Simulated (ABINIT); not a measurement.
System: GeAs, space group I4mm (No. 107).

The given structure:
```yaml
crystal:
  lattice:
    - [-1.86660, 1.86660, 3.02904]
    - [1.86660, -1.86660, 3.02904]
    - [1.86660, 1.86660, -3.02904]
  atoms:
    - { symbol: As, position: [0.41595, 0.41595, 0.00000] }
    - { symbol: Ge, position: [0.99805, 0.99805, 0.00000] }
```

How it was computed, with ABINIT 10.8.3: plane-wave DFT, no spin polarisation; energies at scaled volumes of the given cell, shape and fractions fixed, counted from the fit's minimum, third-order Birch-Murnaghan fit. Level: PBE.

k mesh 10×10×10; occupations Fermi–Dirac; smearing width 0.05 eV; potentials JTH PAW PBE v2.0; wave cutoff 598.7 eV; program settings ecut fine grid 1197.3 eV.

The printed pressures vanish at a volume slightly off the minimum of the energy fit, as a finite basis (Pulay stress) and smearing make them.

Predict the energy and pressure against volume. The volume takes the values 19.84, 20.26, 20.69, 21.11, 21.53, 21.95, 22.37 Å³/atom.

A third-order Birch–Murnaghan fit gives V0 = 21.12 Å³/atom, B0 = 68.6 GPa and B′ = 4.6. The energy is 18.60 meV/atom at volume 19.84 Å³/atom and 14.35 meV/atom at 22.37 Å³/atom; the lowest computed point is at volume 21.11 Å³/atom (0.00 meV/atom). The pressure falls from 4.57 GPa at volume 19.84 Å³/atom to −3.80 GPa at 22.37 Å³/atom, and changes sign near 21.02 Å³/atom.

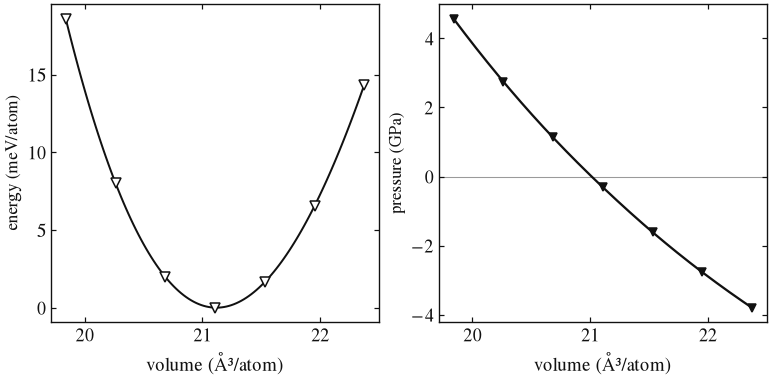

Note: pressures at fixed basis lie under the slope of the energies; shape and atomic fractions are frozen while scaling, which makes layered, chain and framework solids too stiff.

Timing: the PBE equation of state behind this (2 atoms in its input) took 11 min on one thread of Arm Neoverse V1. The command was `abinit run.abi > log 2>&1`. The host was shared, so the time is rough.
